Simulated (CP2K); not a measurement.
## CaSe: 6 runs along one coordinate

System: CaSe (Fm-3m, 2 atoms in the cell).
Method: Kohn-Sham DFT of a periodic cell, PBE, GTH-PBE with UZH-TZVP basis, no spin polarisation (CP2K 2026.2).

The 6 runs differ only in the geometry, by an even scaling of the cell at fixed fractional positions. The structure derives from an entry of the Crystallography Open Database.

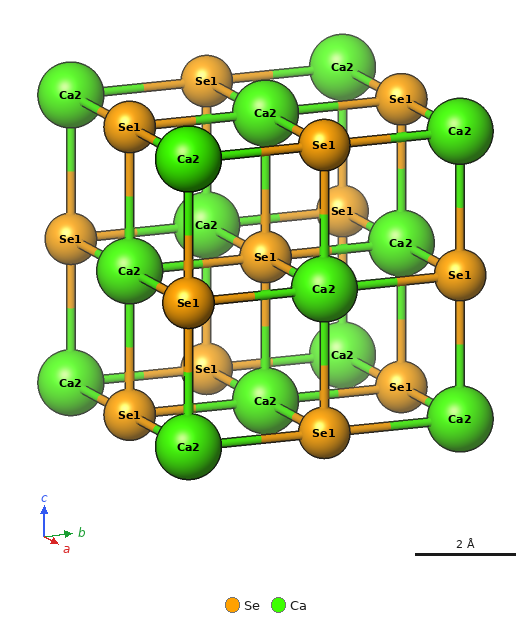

Figure 1. The structure of run 4 (ball-and-stick view of the cell 4 times as large as that of the calculation, set on its symmetry axes, seen slightly off an axis; atoms are numbered from 1 in the order of the input).

**Input of run 4**
```
&GLOBAL
  PROJECT case_eos
  RUN_TYPE ENERGY_FORCE
  PRINT_LEVEL LOW
&END GLOBAL
&FORCE_EVAL
  METHOD QS
  STRESS_TENSOR ANALYTICAL
  &DFT
    BASIS_SET_FILE_NAME BASIS_MOLOPT_UZH
    POTENTIAL_FILE_NAME POTENTIAL_UZH
    WFN_RESTART_FILE_NAME previous-RESTART.kp
    &MGRID
      CUTOFF 450
      REL_CUTOFF 60
      NGRIDS 5
    &END MGRID
    &QS
      METHOD GPW
      EPS_DEFAULT 1.0E-10
    &END QS
    &KPOINTS
      SCHEME MONKHORST-PACK 8 8 8
      GAMMA_CENTERED T
      SYMMETRY T
      SYMMETRY_BACKEND SPGLIB
    &END KPOINTS
    &SCF
      SCF_GUESS RESTART
      EPS_SCF 1.0E-6
      MAX_SCF 100
      ADDED_MOS 10
      CHOLESKY OFF
      EPS_EIGVAL 1.0E-7
      &DIAGONALIZATION ON
        ALGORITHM STANDARD
      &END DIAGONALIZATION
      &MIXING ON
        METHOD BROYDEN_MIXING
        ALPHA 0.4
        BETA 1.5
        NBUFFER 8
      &END MIXING
      &SMEAR ON
        METHOD FERMI_DIRAC
        ELECTRONIC_TEMPERATURE 580.23
      &END SMEAR
    &END SCF
    &XC
      &XC_FUNCTIONAL PBE
      &END XC_FUNCTIONAL
    &END XC
    &PRINT
      &KPOINTS ON
      &END KPOINTS
      &MULLIKEN ON
        &EACH
          QS_SCF 0
          GEO_OPT 0
          CELL_OPT 0
          MD 0
        &END EACH
        ADD_LAST NUMERIC
      &END MULLIKEN
      &MO ON
        ENERGIES T
        OCCUPATION_NUMBERS T
        &EACH
          QS_SCF 0
          GEO_OPT 0
          CELL_OPT 0
          MD 0
        &END EACH
        ADD_LAST NUMERIC
      &END MO
    &END PRINT
  &END DFT
  &SUBSYS
    &CELL
      ABC 4.2081009667 4.2081009667 4.2081009666
      ALPHA_BETA_GAMMA 59.9999999994 59.9999999986 59.9999999991
      PERIODIC XYZ
    &END CELL
    &COORD
      Se  4.2081009668 2.4295482259 1.7179500257
      Ca  0.0000000000 0.0000000000 0.0000000000
    &END COORD
    &KIND Se
      BASIS_SET TZVP-MOLOPT-PBE-GTH-q6
      POTENTIAL GTH-PBE-q6
    &END KIND
    &KIND Ca
      BASIS_SET TZVP-MOLOPT-PBE-GTH-q10
      POTENTIAL GTH-PBE-q10
    &END KIND
    &PRINT
      &ATOMIC_COORDINATES ON
      &END ATOMIC_COORDINATES
      &CELL ON
      &END CELL
    &END PRINT
  &END SUBSYS
  &PRINT
    &FORCES ON
    &END FORCES
    &STRESS_TENSOR ON
    &END STRESS_TENSOR
  &END PRINT
&END FORCE_EVAL
```

Command:
```bash
OMP_NUM_THREADS=1 cp2k.psmp -i case_eos.inp -o case_eos.out
```

Run 3 has the same physical settings and fractional positions; its lattice vectors (Å) are:
```
   4.152358    0.000000    0.000000
   2.076179    3.596047    0.000000
   2.076179    1.198682    3.390386
```

**Results, with one run withheld**

```tsv
run	volume per atom (Å³)	free energy per atom, from the lowest run given (meV)	pressure (GPa)	gap on the mesh (eV)
1	24.280	35.42	5.29	2.05
2	24.796	20.62	3.91	2.11
3	25.313	?	?	?
4	26.346	0.10	0.50	2.26
5	26.863	0.00	−0.42	2.30
6	27.379	2.74	−1.26	2.34
```

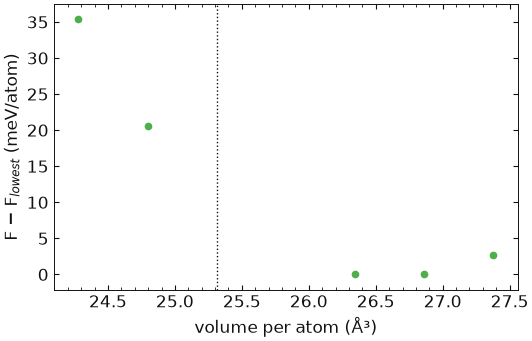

Figure 2. Free energy per atom of the runs given; the dotted line marks run 3.

Fit the runs given and predict run 3.

A cubic polynomial in V^(−2/3) (the Birch–Murnaghan form), fitted to the 5 runs given, misses them by under 0.01 meV per atom. With x = V^(−2/3) − 0.11428 Å⁻², it reads F = 2.8327 + 2992 x + 7.0988e+05 x² + 5.2667e+05 x³ (meV per atom). At run 3 it gives 10.05 meV per atom, and the run itself gives 10.07. The slope of the fit gives a pressure −dF/dV of 2.66 GPa there, and the run prints 2.66 GPa. The fit has its minimum at 26.619 Å³ per atom, where V d²F/dV² gives 47.6 GPa: the bulk modulus at this level, since symmetry fixes the shape and the positions. The gap on the mesh goes, without turning, from 2.05 eV in run 1 to 2.34 eV in run 6; run 3 has 2.16 eV. These are gaps of this functional on this mesh, which can miss the band edges; they aren't the measured gap.

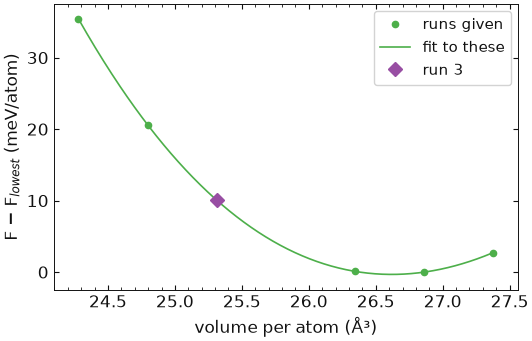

Figure 3. The fit and the withheld run.

**Some lines of the output (run 3)**
```
[...]
 MO| Band gap:            0.200163 a.u.          5.446705 eV
 MO| Band gap:            0.179460 a.u.          4.883368 eV
 MO| Band gap:            0.143065 a.u.          3.892989 eV
 MO| Band gap:            0.120416 a.u.          3.276680 eV
 MO| Band gap:            0.135006 a.u.          3.673699 eV
 MO| Band gap:            0.171240 a.u.          4.659673 eV
 MO| Band gap:            0.213921 a.u.          5.821096 eV
 MO| Band gap:            0.215748 a.u.          5.870797 eV
 MO| Band gap:            0.193412 a.u.          5.263005 eV
 MO| Band gap:            0.169646 a.u.          4.616298 eV
 MO| Band gap:            0.162750 a.u.          4.428643 eV
 MO| Band gap:            0.194357 a.u.          5.288734 eV
 MO| Band gap:            0.226478 a.u.          6.162788 eV
 MO| Band gap:            0.196454 a.u.          5.345784 eV
```

Cost: 6 timed runs behind this (PBE single point; inputs of 2 atoms) took 19 to 29 s of wall time each (median 27 s), on one thread of Arm Neoverse V1. The hosts were shared with other jobs, which can slow a run.
